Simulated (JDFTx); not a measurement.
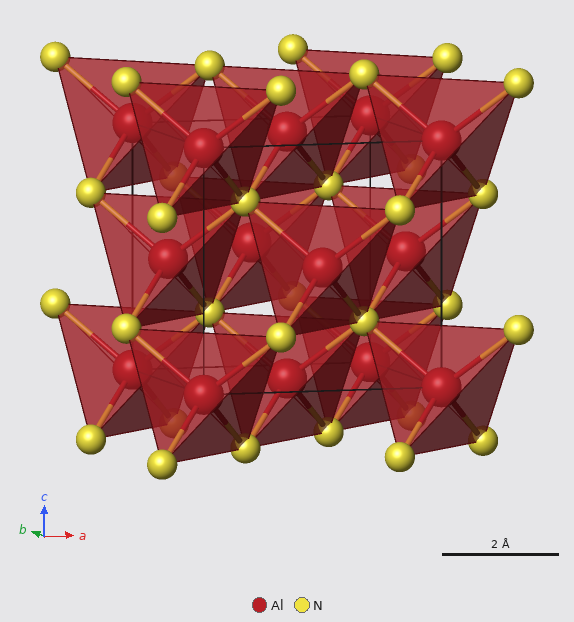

Fig. 1: The structure as given in the input (polyhedral view of the cell 4 times as large as that of the calculation, set on its symmetry axes, seen slightly off an axis; polyhedra are completed across the faces of the cell).

AlN: single-point calculation at one volume of an equation of state

- system: AlN (F-43m, 2 atoms in the cell)
- method: Kohn-Sham DFT of a periodic cell, LDA, PseudoDojo-SR-LDA-0.4.1-standard, no spin polarisation (JDFTx 1.7.0 (patched build))

The structure derives from a Materials Project entry. It belongs to a series of runs on one base structure; here: volume scaled by 0.94.

**Input file**
```
lattice \
    0.0000000000     4.0428985006     4.0428985006 \
    4.0428985006     0.0000000000     4.0428985006 \
    4.0428985006     4.0428985006     0.0000000000
coords-type Lattice
ion Al     0.0000000000     0.0000000000     0.0000000000 1
ion N      0.2500000000     0.2500000000     0.2500000000 1

ion-species pseudo/Al.upf
ion-species pseudo/N.upf
elec-cutoff 42 336
elec-ex-corr lda-PW
kpoint-folding 10 10 10
elec-smearing Fermi 0.0018374661
elec-n-bands 9
electronic-SCF nIterations 100 energyDiffThreshold 1e-09
electronic-minimize nIterations 30 energyDiffThreshold 1e-7
forces-output-coords Cartesian

dump-name run.$VAR
dump End Ecomponents EigStats BandEigs Kpoints Forces Stress ElecDensity Dtot KEdensity
```

Machine: 1 thread of AMD EPYC (Zen 4), 16 GiB of memory available, shared host.

Launch command:
```bash
jdftx -c 1 -i AlN.in -o AlN.out
```

**The program's output**
```
*************** JDFTx 1.7.0 (patched build) ***************

Input parsed successfully to the following command list (including defaults):
[... the input with its defaults ...]

---------- Setting up symmetries ----------

Found 48 point-group symmetries of the bravais lattice
Found 24 space-group symmetries with basis
Applied RMS atom displacement 0 bohrs to make symmetries exact.

---------- Initializing the Grid ----------
R =
[            0       4.0429       4.0429  ]
[       4.0429            0       4.0429  ]
[       4.0429       4.0429            0  ]
unit cell volume = 132.163
G =
[  -0.777064   0.777064   0.777064  ]
[   0.777064  -0.777064   0.777064  ]
[   0.777064   0.777064  -0.777064  ]
Minimum fftbox size, Smin = [  48  48  48  ]
Chosen fftbox size, S = [  48  48  48  ]

---------- Initializing tighter grid for wavefunction operations ----------
R =
[            0       4.0429       4.0429  ]
[       4.0429            0       4.0429  ]
[       4.0429       4.0429            0  ]
unit cell volume = 132.163
G =
[  -0.777064   0.777064   0.777064  ]
[   0.777064  -0.777064   0.777064  ]
[   0.777064   0.777064  -0.777064  ]
Minimum fftbox size, Smin = [  36  36  36  ]
Chosen fftbox size, S = [  36  36  36  ]

---------- Exchange Correlation functional ----------
Initalized Slater LDA exchange.
Initalized Perdew-Wang LDA correlation.

---------- Setting up pseudopotentials ----------
Width of ionic core gaussian charges (only for fluid interactions / plotting) set to 0

Reading pseudopotential file 'pseudo/Al.upf':
  'Al' pseudopotential, 'SLA  PW   NOGX NOGC' functional
  Generated using ONCVPSP code by D. R. Hamann
  3 valence electrons, 2 orbitals, 6 projectors, 1001 radial grid points, with lMax = 2
    3S    l: 0   occupation:  2.0   eigenvalue: -0.287752
    3P    l: 1   occupation:  1.0   eigenvalue: -0.102308
  Core radius for overlap checks: 1.74 bohrs.

Reading pseudopotential file 'pseudo/N.upf':
  'N' pseudopotential, 'SLA  PW   NOGX NOGC' functional
  Generated using ONCVPSP code by D. R. Hamann
  5 valence electrons, 2 orbitals, 4 projectors, 1001 radial grid points, with lMax = 1
    2S    l: 0   occupation:  2.0   eigenvalue: -0.676963
    2P    l: 1   occupation:  3.0   eigenvalue: -0.266038
  Core radius for overlap checks: 1.31 bohrs.

Initialized 2 species with 2 total atoms.

Folded 1 k-points by 10x10x10 to 1000 k-points.

---------- Setting up k-points, bands, fillings ----------
Adding inversion symmetry to k-mesh for non-inversion-symmetric unit cell.
Reduced to 47 k-points under symmetry.
Computing the number of bands and number of electrons
Calculating initial fillings.
nElectrons:   8.000000   nBands: 9   nStates: 47

----- Setting up reduced wavefunction bases (one per k-point) -----
average nbasis = 1718.801 , ideal nbasis = 1718.211

---------- Setting up ewald sum ----------
Optimum gaussian width for ewald sums = 1.836215 bohr.
Real space sum over 1331 unit cells with max indices [  5  5  5  ]
Reciprocal space sum over 2197 terms with max indices [  6  6  6  ]

---------- Allocating electronic variables ----------
Initializing wave functions:  linear combination of atomic orbitals
Note: number of bands (9) exceeds available atomic orbitals (8)
Al pseudo-atom occupations:   s ( 2 )  p ( 1 )
N pseudo-atom occupations:   s ( 2 )  p ( 3 )
	FillingsUpdate:  mu: +0.508992542  nElectrons: 8.000000
LCAOMinimize: Iter:   0  F: -11.9967796362783883  |grad|_K:  1.408e-02  alpha:  1.000e+00
	FillingsUpdate:  mu: +0.379129732  nElectrons: 8.000000
LCAOMinimize: Iter:   1  F: -12.1615222104446552  |grad|_K:  9.516e-04  alpha:  3.857e-01  linmin: -5.193e-01  cgtest:  9.174e-01
LCAOMinimize: Encountered beta<0, resetting CG.
[... 5 lines of inner loops ...]
LCAOMinimize: Iter:   4  F: -12.1622176863784741  |grad|_K:  4.520e-07  alpha:  3.996e-01  linmin:  7.178e-05  cgtest:  1.731e-02
	FillingsUpdate:  mu: +0.366001598  nElectrons: 8.000000
LCAOMinimize: Iter:   5  F: -12.1622176867520668  |grad|_K:  2.140e-09  alpha:  9.611e-01  linmin:  5.864e-02  cgtest: -1.112e-01
LCAOMinimize: Converged (|Delta F|<1.000000e-06 for 2 iters).

-------- Electronic minimization -----------
Will mix electronic density at each iteration.
	FillingsUpdate:  mu: +0.366001598  nElectrons: 8.000000
	FillingsUpdate:  mu: +0.336561492  nElectrons: 8.000000
SCF: Cycle:  0   F: -12.231996359902423   dF: -6.978e-02   |Residual|: 8.770e-02   |deigs|: 2.439e-01
	FillingsUpdate:  mu: +0.321214627  nElectrons: 8.000000
SCF: Cycle:  1   F: -12.236499488681789   dF: -4.503e-03   |Residual|: 2.590e-02   |deigs|: 1.390e-02
	FillingsUpdate:  mu: +0.321768505  nElectrons: 8.000000
SCF: Cycle:  2   F: -12.236553538718823   dF: -5.405e-05   |Residual|: 1.055e-02   |deigs|: 3.286e-03
	FillingsUpdate:  mu: +0.323224188  nElectrons: 8.000000
SCF: Cycle:  3   F: -12.236565509025821   dF: -1.197e-05   |Residual|: 1.009e-03   |deigs|: 1.751e-03
	FillingsUpdate:  mu: +0.323128261  nElectrons: 8.000000
SCF: Cycle:  4   F: -12.236566086771321   dF: -5.777e-07   |Residual|: 5.376e-04   |deigs|: 3.434e-04
	FillingsUpdate:  mu: +0.323241774  nElectrons: 8.000000
SCF: Cycle:  5   F: -12.236566392571953   dF: -3.058e-07   |Residual|: 4.037e-05   |deigs|: 5.228e-04
	FillingsUpdate:  mu: +0.323235051  nElectrons: 8.000000
SCF: Cycle:  6   F: -12.236566426321827   dF: -3.375e-08   |Residual|: 1.816e-05   |deigs|: 1.940e-04
	FillingsUpdate:  mu: +0.323229502  nElectrons: 8.000000
SCF: Cycle:  7   F: -12.236566441082532   dF: -1.476e-08   |Residual|: 2.888e-05   |deigs|: 2.889e-04
	FillingsUpdate:  mu: +0.323235190  nElectrons: 8.000000
SCF: Cycle:  8   F: -12.236566443756328   dF: -2.674e-09   |Residual|: 2.094e-06   |deigs|: 1.100e-04
	FillingsUpdate:  mu: +0.323235380  nElectrons: 8.000000
SCF: Cycle:  9   F: -12.236566444728783   dF: -9.725e-10   |Residual|: 5.394e-06   |deigs|: 8.733e-05
	FillingsUpdate:  mu: +0.323235019  nElectrons: 8.000000
SCF: Cycle: 10   F: -12.236566444891498   dF: -1.627e-10   |Residual|: 1.263e-06   |deigs|: 6.239e-05
SCF: Converged (|Delta E|<1.000000e-09 for 2 iters).

Setting wave functions to eigenvectors of Hamiltonian

# Stress tensor in Cartesian coordinates [Eh/a0^3]:
[ -0.000290578            0            0  ]
[            0 -0.000290578            0  ]
[            0            0 -0.000290578  ]

# Ionic positions in lattice coordinates:
ion Al   0.000000000000000   0.000000000000000   0.000000000000000 1
ion N   0.250000000000000   0.250000000000000   0.250000000000000 1

# Forces in Cartesian coordinates:
force Al  -0.000000000000000  -0.000000000000000  -0.000000000000000 1
force N   0.000000000000000   0.000000000000000   0.000000000000000 1

# Energy components:
   Eewald =      -11.1271275790131838
       EH =        2.7265285019591698
     Eloc =       -7.7665095099494401
      Enl =       -0.7176927225231673
      Exc =       -4.2881839517475377
 Exc_core =        0.6048153802154618
       KE =        8.3316034361671996
-------------------------------------
     Etot =      -12.2365664448914977
       TS =        0.0000000000000003
-------------------------------------
        F =      -12.2365664448914977

IonicMinimize: Iter:   0  F: -12.236566444891498  |grad|_K:  5.781e-36
IonicMinimize: Converged (|grad|_K<1.000000e-04).

#--- Lowdin population analysis ---
# oxidation-state Al +1.071
# oxidation-state N -1.010

Dumping 'run.eigStats' ...
	eMin: -0.289599 at state 0 ( [ +0.000000 +0.000000 +0.000000 ] spin 0 )
	HOMO: +0.268310 at state 0 ( [ +0.000000 +0.000000 +0.000000 ] spin 0 )
	mu  : +0.323235
	LUMO: +0.389151 at state 30 ( [ +0.000000 +0.500000 +0.500000 ] spin 0 )
	eMax: +0.961786 at state 11 ( [ +0.000000 +0.100000 -0.400000 ] spin 0 )
	HOMO-LUMO gap: +0.120842
	Optical gap  : +0.176726 at state 0 ( [ +0.000000 +0.000000 +0.000000 ] spin 0 )
Done!
```

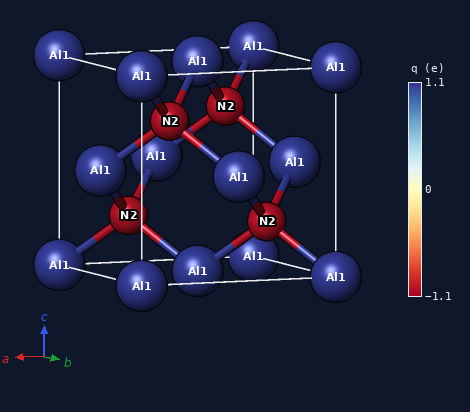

Fig. 2: Löwdin charges, as the colour of each atom (ball-and-stick view of the cell 4 times as large as that of the calculation, set on its symmetry axes, seen at an oblique angle; atoms are numbered from 1 in the order of the input). By element: Al +1.07 and N −1.01 e.

**Key numbers**

```tsv
quantity	value
outcome	converged
space group (tolerance 0.01 Å)	F-43m (216)
electrons treated	8
free energy	−332.9739 eV
gap on the k-point mesh	3.29 eV
pressure	8.55 GPa
largest force (length of the vector)	under 0.001 eV/Å
wall time	21 s
peak memory	0.09 GiB
```

**Notes**

The cell is under a pressure of 8.5 GPa at this level, so it is not at its volume of zero pressure.
